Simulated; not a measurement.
Single-point calculation, with input and output: TiAl₂

- system: TiAl₂ (slab, 18 atoms in the cell)
- method: DFT PBE, scalar-relativistic, plane waves, PAW, no spin polarisation

The structure derives from an entry of the Crystallography Open Database. It belongs to a series of runs on one base structure; here: (1 1 0) slab cut from the bulk. Figures and captions count atoms from 1; the log counts them from 0 in places.

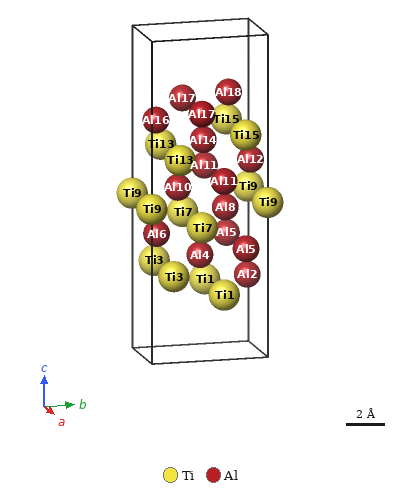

Fig. 1: The input geometry (spheres-only view of the cell of the calculation, with the vacuum cut short, seen slightly off an axis; atoms are numbered from 1 in the order of the input). An atom can appear more than once, as a periodic image.

Input:
```yaml
crystal:
  lattice:
    - [4.0077470571, 0.0, 0.0]
    - [0.0, 6.3851446453, 0.0]
    - [0.0, 0.0, 25.5860105486]
  atoms:
    - { symbol: Ti, position: [0.0, 0.6226976289, 0.2931289341] }
    - { symbol: Al, position: [0.5, 0.905134957, 0.3159474132] }
    - { symbol: Ti, position: [0.0, 0.1875722851, 0.3387658923] }
    - { symbol: Al, position: [0.5, 0.4972597277, 0.3637859436] }
    - { symbol: Al, position: [0.0, 0.810269914, 0.3890744437] }
    - { symbol: Al, position: [0.5, 0.1232801003, 0.4143629438] }
    - { symbol: Ti, position: [0.0, 0.4329675429, 0.4393829951] }
    - { symbol: Al, position: [0.5, 0.715404871, 0.4622014743] }
    - { symbol: Ti, position: [0.0, 0.9978421991, 0.4850199534] }
    - { symbol: Al, position: [0.5, 0.3075296417, 0.5100400047] }
    - { symbol: Al, position: [0.0, 0.620539828, 0.5353285048] }
    - { symbol: Al, position: [0.5, 0.9335500143, 0.5606170049] }
    - { symbol: Ti, position: [0.0, 0.2432374569, 0.5856370562] }
    - { symbol: Al, position: [0.5, 0.525674785, 0.6084555353] }
    - { symbol: Ti, position: [0.0, 0.8081121131, 0.6312740144] }
    - { symbol: Al, position: [0.5, 0.1177995557, 0.6562940657] }
    - { symbol: Al, position: [0.0, 0.430809742, 0.6815825658] }
    - { symbol: Al, position: [0.5, 0.7438199283, 0.7068710659] }
basis:
  ecutwfc: 420
kpoints:
  mp_grid: { grid: [9, 6, 1] }
hamiltonian:
  xc: pbe
scf:
  occupations: { method: gaussian, width: 0.1 }
output:
  forces: true
  stress: true
  eigenvalues: true
efield:
  axis: 3
  dipole_correction: true
  ramp_width: 0.04
```

Hardware: 2 threads of AMD EPYC (Zen 3), 32 GiB of memory available, shared host.

Run as:
```bash
dft run input.yaml --threads 2 --pin off --max-ram 5120MiB --backend cpu --events-out ev --progress --plain --runs-dir out
```

The program's output:
```
Engine: dft, x86_64-unknown-linux-gnu
Pseudopotentials: kind: paw
Pseudopotential: Ti, paw, valence charge 12, recommended cutoff 420 eV (normal), Ti.paw
Pseudopotential: Al, paw, valence charge 3, recommended cutoff 420 eV (normal), Al.paw
Functional definition: PBE
  parameter kappa = 0.804
  parameter beta = 0.06672455060314922
  exchange = pbe_x(kappa = kappa, mu = beta*pi^2/3)
  correlation = pbe_c(beta = beta)
Crystal: 18 atoms, lattice volume = 654.747 Å³
Basis set: ecut = 420 eV, 12857 PW (Γ), exchange–correlation on 54×90×360 points (8 copies of the dense FFT grid, shifted against one another)
Bands: 72, of which v1, the nominal top of the filled ones, is band 54 counted from 1 (53 counted from 0)
Symmetry: 2 space group operations
Space group: Pm (ITA 6), of the structure as read, at distance tolerance 8.7e-5 Å
k-points: 20 of 54 (time reversal used)
Non-local potential: Ti, projectors of the file, l = 0: 3, l = 1: 2, l = 2: 3, l = 3: 1
Non-local potential: Al, projectors of the file, l = 0: 2, l = 1: 2, l = 2: 1
PAW form: soft (Blöchl's): semilocal exchange-correlation on the pseudo side does not see the compensation charge
PAW one-centre angular grid: Ti, 590 points (default); XC on 64 Gauss nodes
PAW one-centre angular grid: Al, 110 points (default); XC on 64 Gauss nodes
Initial density: superposition of atomic densities (neutral atoms: chi_scale 0, normalization atom), corrected by the library's trained network
Initial wavefunctions: pseudopotential atomic-orbital guess
Functional: x = pbe(κ = 0.804, μ = 0.2195149727645171), c = pbe(β = 0.06672455060314922)
SCF iter   1: F=—  HF=-21449.042947 eV  |F-HF|=—  |Δ(HF+E_count)|=         —  Δρ=3.32e-3  dr2=2.63e-1  ethr=1.77e-3  p=-0.087 e·Å  D=-2.41e-2 V/Å  ΔV_dip=0.62 eV  dr2_dipole=4.77e-2  V_vac-E_F(+/−)=4.08/3.47 eV  ⟨swp⟩=8.8  Hψ=7149  notcnv=0
efield: sawtooth ramp at fractional position 0.9800 (placed from the atoms, in the widest stretch of the axis that holds none; the zero of the levels goes with the place), width 0.0400; the density the first Hamiltonian is built on has a dipole p = -0.087 e·Å; the dipole correction subtracts the counter field D = -2.41e-2 V/Å, which shifts the + side's vacuum level by +0.62 eV against the − side's; the planar-averaged density in the ramp window peaks in size at 2.0e-5 e/Å³
preconditioner: auto → LDOS  [metal: Δε(μ)=0.012 eV  Ē_g=4.220 eV  σ=0.100 eV  W_gap=0.07  n_scr=102 (ndim 8)  ℏωp=11.2 eV  f_vac=0.460  D(μ)=16.43/eV (n_scr^D=118)  β→1.0]
SCF iter   2: F=—  HF=-21449.044405 eV  |F-HF|=—  |Δ(HF+E_count)|=   1.46e-3  Δρ=1.13e-3  dr2=1.54e-2  ethr=2.43e-4  p=-0.099 e·Å  D=-2.74e-2 V/Å  ΔV_dip=0.70 eV  dr2_dipole=1.78e-3  V_vac-E_F(+/−)=4.02/3.32 eV  ⟨swp⟩=2.2  Hψ=2107  notcnv=0  defer=19
SCF iter   3: F=—  HF=-21449.044795 eV  |F-HF|=—  |Δ(HF+E_count)|=   3.89e-4  Δρ=6.21e-4  dr2=5.45e-3  ethr=1.43e-5  p=-0.101 e·Å  D=-2.80e-2 V/Å  ΔV_dip=0.72 eV  dr2_dipole=5.76e-4  V_vac-E_F(+/−)=4.02/3.30 eV  ⟨swp⟩=3.0  Hψ=2981  notcnv=0  defer=19
SCF iter   4: F=—  HF=-21449.044206 eV  |F-HF|=—  |Δ(HF+E_count)|=   5.88e-4  Δρ=1.20e-4  dr2=1.44e-4  ethr=5.04e-6  p=-0.102 e·Å  D=-2.83e-2 V/Å  ΔV_dip=0.72 eV  dr2_dipole=1.05e-6  V_vac-E_F(+/−)=4.01/3.29 eV  ⟨swp⟩=3.0  Hψ=2378  notcnv=0  defer=19
SCF iter   5: F=—  HF=-21449.044233 eV  |F-HF|=—  |Δ(HF+E_count)|=   2.64e-5  Δρ=4.79e-5  dr2=2.86e-5  ethr=1.34e-7  p=-0.103 e·Å  D=-2.84e-2 V/Å  ΔV_dip=0.73 eV  dr2_dipole=1.00e-6  V_vac-E_F(+/−)=4.01/3.28 eV  ⟨swp⟩=2.0  Hψ=2156  notcnv=0  defer=19
SCF iter   6: F=—  HF=-21449.044609 eV  |F-HF|=—  |Δ(HF+E_count)|=   3.76e-4  Δρ=2.44e-5  dr2=1.03e-5  ethr=2.65e-8  p=-0.103 e·Å  D=-2.85e-2 V/Å  ΔV_dip=0.73 eV  dr2_dipole=1.16e-6  V_vac-E_F(+/−)=4.01/3.28 eV  ⟨swp⟩=2.0  Hψ=1916  notcnv=0  defer=4
SCF iter   7: F=—  HF=-21449.044610 eV  |F-HF|=—  |Δ(HF+E_count)|=   7.53e-7  Δρ=6.69e-6  dr2=5.80e-7  ethr=9.54e-9  p=-0.103 e·Å  D=-2.86e-2 V/Å  ΔV_dip=0.73 eV  dr2_dipole=2.68e-8  V_vac-E_F(+/−)=4.01/3.28 eV  ⟨swp⟩=2.1  Hψ=1608  notcnv=0  defer=4
SCF iter   8: F=-21449.044610 eV  HF=-21449.044610 eV  |F-HF|=1.53e-8  |Δ(HF+E_count)|=   1.42e-7  Δρ=2.07e-6  dr2=6.50e-8  ethr=9.26e-11  p=-0.104 e·Å  D=-2.86e-2 V/Å  ΔV_dip=0.73 eV  dr2_dipole=6.40e-9  V_vac-E_F(+/−)=4.01/3.28 eV  ⟨swp⟩=18.4  Hψ=7791  notcnv=0
SCF 1 converged in 8 iterations: F = -21449.044610 eV  dr2 = 6.50e-8
  greatest PAW one-centre occupation: 0.999 electrons in one spin orbital (limit 2), on the Ti atom at site 12 (counted from 0), in its partial waves of l = 0
```

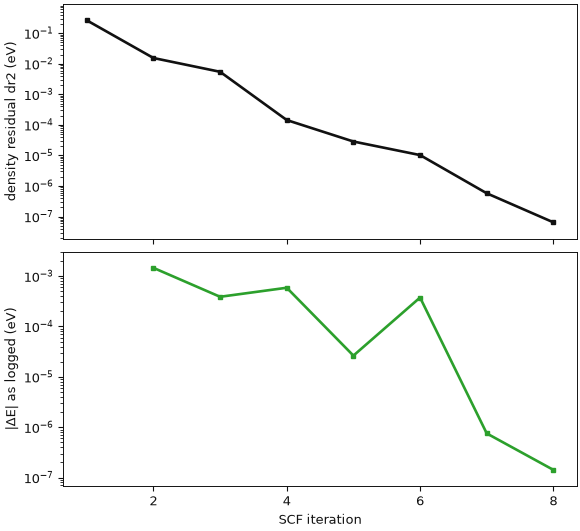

Fig. 2: Convergence of the self-consistent field: density residual dr2 and size of the energy change against the SCF iteration. The residual falls at every step.

```
SCF converged after 8 iterations
Free energy (F): -21449.044610 eV
Harris-Foulkes:  -21449.044610 eV  (|F-HF|=1.53e-8)
Internal energy: -21448.960992 eV  (E = F + TS)
E sigma→0 (E₀):  -21449.002801 eV
Entropy (-TS):   -0.083617 eV (-4.645 meV/atom)
Fermi energy:    2.509787 eV
Dipole field:    D = -0.028548 V/Å  (p = -0.103296 e·Å, saw-weighted, corrected)
Work function:   Φ+ = 4.0072 eV   Φ− = 3.2768 eV
Levels:          The Fermi level and band energies are counted from a zero that moves with the ramp; work functions are not
--- Per-component energies (eV) ---
  E_band       = -1793.196535
  E_kinetic    = 1901.888927
  E_local      = -62624.814447  (includes V_loc(G=0)·N_el)
  E_nonlocal   = 181.368521
  E_hartree    = 30448.293335
  E_xc         = -1056.171980
  E_vxc        = -1071.651717  (∫ρ·V_xc dr)
  E_paw        = -11898.393516  (= ΣΔE_a)
  E_vpaw       = -1075.009388  (= ΣTr[D̂ρ^β])
  E_aug_tail   = 0.000707  (compensation charges beyond the density's cutoff)
  E_efield     = 0.001474  (sawtooth field / dipole correction)
  E_vefield    = -1.536647  (∫n·V_field dr)
  E_ewald      = 21598.865986
  E_smearing   = -0.083617  (= −TS)
  E_closure    = 0.000000  (closes the sum)
  Σ components = -21449.044610   (vs F -21449.044610, Δ=0.00e0)
--- Forces (eV/Å), atoms counted from 1 ---
  atom   1  Ti     0.00000000     0.08904290     1.05823866
  atom   2  Al     0.00000000    -0.24754361    -0.40317639
  atom   3  Ti     0.00000000     0.29800957     0.51054991
  atom   4  Al     0.00000000    -0.03320762    -0.71393085
  atom   5  Al     0.00000000    -0.00894369    -0.19852439
  atom   6  Al     0.00000000    -0.04642793    -0.19681331
  atom   7  Ti     0.00000000    -0.12905846    -0.03125968
  atom   8  Al     0.00000000     0.00793969    -0.03841924
  atom   9  Ti     0.00000000     0.10350467    -0.10993323
  atom  10  Al     0.00000000     0.04716959     0.02212569
  atom  11  Al     0.00000000     0.00800761    -0.06945223
  atom  12  Al     0.00000000    -0.04051810     0.13674143
  atom  13  Ti     0.00000000    -0.02423050    -0.08787271
  atom  14  Al     0.00000000     0.02693828     0.25933753
  atom  15  Ti     0.00000000     0.27385770    -0.06235125
  atom  16  Al     0.00000000     0.18331478     0.17407014
  atom  17  Al     0.00000000     0.19876600     0.31751524
  atom  18  Al     0.00000000    -0.70660245    -0.56688093
  max |Σ_I F_I| component: 3.56e-5 eV/Å
--- Stress (GPa, compression-positive) ---
       -1.557689       0.000000       0.000000
        0.000000      -1.345881      -0.324167
        0.000000      -0.324166      -0.625011
  P = ⅓ Tr σ = -1.1762 GPa (-11.762 kbar)
--- Band table (eV; the first three rows and the last of 20) ---
  k-point 0: bands = ["-54.7141", "-54.4098", "-54.2982", "-54.1960", "-54.1795", "-54.1555", "-31.1950", "-30.9216", "-30.8781", "-30.7747", "-30.7139", "-30.6288", "-30.5859", "-30.5806", "-30.5609", "-30.5609", "-30.5442", "-30.5158", "-30.5157", "-30.4894", "-30.4419", "-30.3928", "-30.3785", "-30.3560", "-7.2126", "-6.4243", "-5.3079", "-3.7269", "-3.5202", "-3.4767", "-2.8199", "-2.7587", "-2.0882", "-1.8045", "-1.6558", "-0.3730", "-0.2659", "-0.0128", "0.6855", "0.7818", "0.8284", "0.9355", "1.0727", "1.2794", "1.3518", "1.4325", "1.6142", "1.7220", "1.7882", "1.8330", "1.9674", "2.0815", "2.2456", "2.3534", "2.6461", "2.8064", "2.8334", "3.0916", "3.2484", "3.3433", "3.3769", "3.4212", "3.5138", "3.6029", "3.6583", "3.7286", "3.8679", "3.9107", "4.1118", "4.3337", "4.4530", "4.5157"]
  k-point 1: bands = ["-54.7141", "-54.4098", "-54.2982", "-54.1958", "-54.1796", "-54.1555", "-31.1951", "-30.9215", "-30.8776", "-30.7742", "-30.7139", "-30.6288", "-30.5858", "-30.5793", "-30.5618", "-30.5607", "-30.5445", "-30.5158", "-30.5142", "-30.4897", "-30.4414", "-30.3934", "-30.3802", "-30.3569", "-7.1191", "-6.3407", "-5.2454", "-4.5147", "-3.7370", "-3.5907", "-2.6837", "-2.4286", "-1.9577", "-1.7261", "-1.0230", "-0.7424", "-0.2485", "0.3594", "0.5892", "0.7260", "0.9036", "0.9467", "1.0885", "1.3118", "1.4184", "1.4773", "1.6369", "1.7159", "1.7357", "1.7776", "1.9796", "2.0837", "2.2840", "2.3237", "2.4517", "2.8254", "2.8299", "2.9720", "3.3079", "3.3303", "3.4074", "3.4184", "3.5680", "3.6189", "3.6492", "3.7954", "3.8087", "4.0296", "4.1225", "4.2283", "4.4199", "4.5178"]
  k-point 2: bands = ["-54.7141", "-54.4098", "-54.2982", "-54.1955", "-54.1799", "-54.1556", "-31.1952", "-30.9215", "-30.8766", "-30.7733", "-30.7140", "-30.6289", "-30.5857", "-30.5768", "-30.5636", "-30.5601", "-30.5450", "-30.5159", "-30.5108", "-30.4903", "-30.4400", "-30.3947", "-30.3839", "-30.3587", "-6.8607", "-6.1364", "-5.3174", "-5.0843", "-4.4149", "-3.6357", "-3.1428", "-2.0293", "-1.6246", "-1.1253", "-0.7023", "-0.3830", "0.0398", "0.3092", "0.6517", "0.8536", "0.9135", "1.0242", "1.0918", "1.2841", "1.3460", "1.4881", "1.5249", "1.5817", "1.6643", "1.7338", "1.9784", "2.1452", "2.1648", "2.3991", "2.5540", "2.6213", "2.8341", "2.9617", "3.1992", "3.2628", "3.3902", "3.4170", "3.5372", "3.5421", "3.7446", "3.8826", "4.0309", "4.0639", "4.1901", "4.2855", "4.4247", "4.6951"]
  k-point 19: bands = ["-54.7136", "-54.4092", "-54.2976", "-54.1948", "-54.1794", "-54.1550", "-31.1942", "-30.9338", "-30.8749", "-30.7716", "-30.7275", "-30.6273", "-30.6010", "-30.5756", "-30.5739", "-30.5630", "-30.5607", "-30.5311", "-30.5072", "-30.4888", "-30.4379", "-30.3941", "-30.3844", "-30.3583", "-5.0448", "-4.5868", "-4.1769", "-3.8506", "-3.7537", "-3.2475", "-3.2101", "-2.7706", "-2.4238", "-2.0650", "-1.8851", "-1.1178", "-1.0323", "-0.7553", "-0.1590", "0.0415", "0.2321", "0.4624", "0.5032", "0.7251", "0.8503", "1.1704", "1.2032", "1.3633", "1.6039", "1.8470", "1.9019", "2.0484", "2.2122", "2.4362", "2.5657", "2.7049", "2.9531", "3.0554", "3.3248", "3.4458", "3.5138", "3.5516", "3.6443", "3.6899", "3.7472", "3.8115", "3.8732", "4.0316", "4.0853", "4.1737", "4.2157", "4.3279"]
```

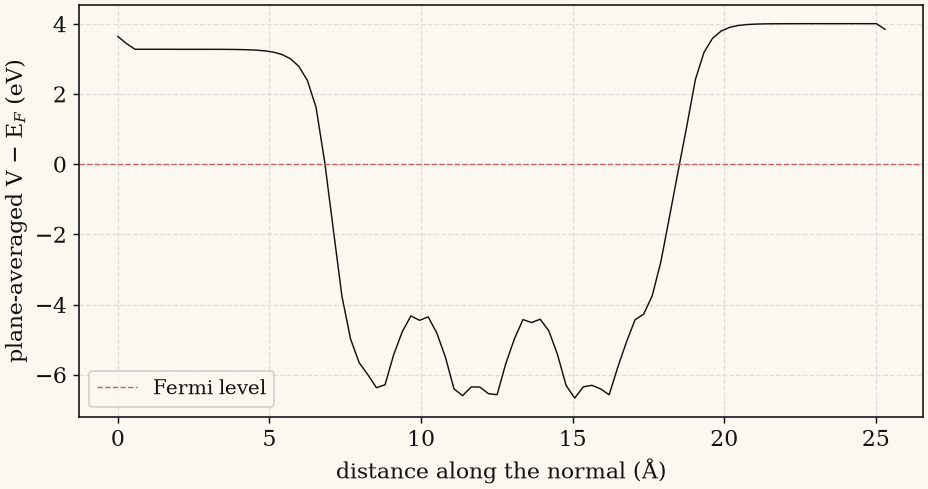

Fig. 3: Plane average of the electrostatic potential energy of an electron across the cell, from the Fermi level. The vacuum level lies 4.01 eV above the Fermi level on the upper side and 3.28 eV on the lower.

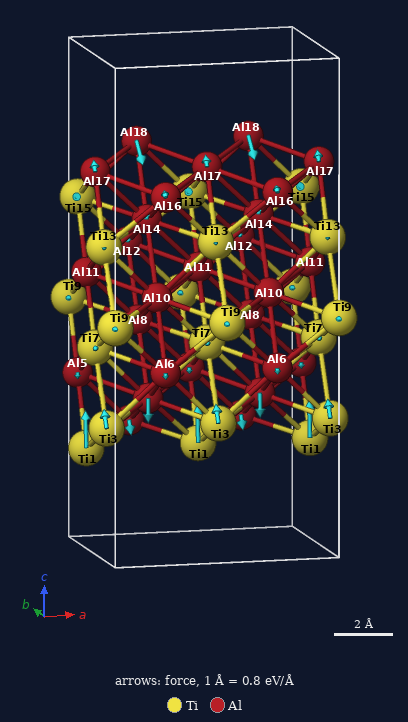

Fig. 4: Forces on the atoms as teal arrows (ball-and-stick view of the 2 × 1 repeat of the cell, with the vacuum cut short, seen slightly off an axis; atoms are numbered from 1 in the order of the input); the smallest are left out. The largest act on Ti1 (1.06 eV/Å); Al18 (0.91 eV/Å); Al4 (0.71 eV/Å); Ti3 (0.59 eV/Å), among others. The geometry is not a stationary point of this energy.

Summary:

```csv
quantity,value
outcome,converged
electrons treated,108
free energy,−21449.0446 eV
"work function, top face",4.01 eV
"work function, bottom face",3.28 eV
Fermi energy,2.510 eV
gap on the k-point mesh,none (metallic)
work function (upper face),4.01 eV
largest force (length of the vector),1.062 eV/Å
wall time,52 s (CPU time 1.7 min)
peak memory,1.4 GiB
```
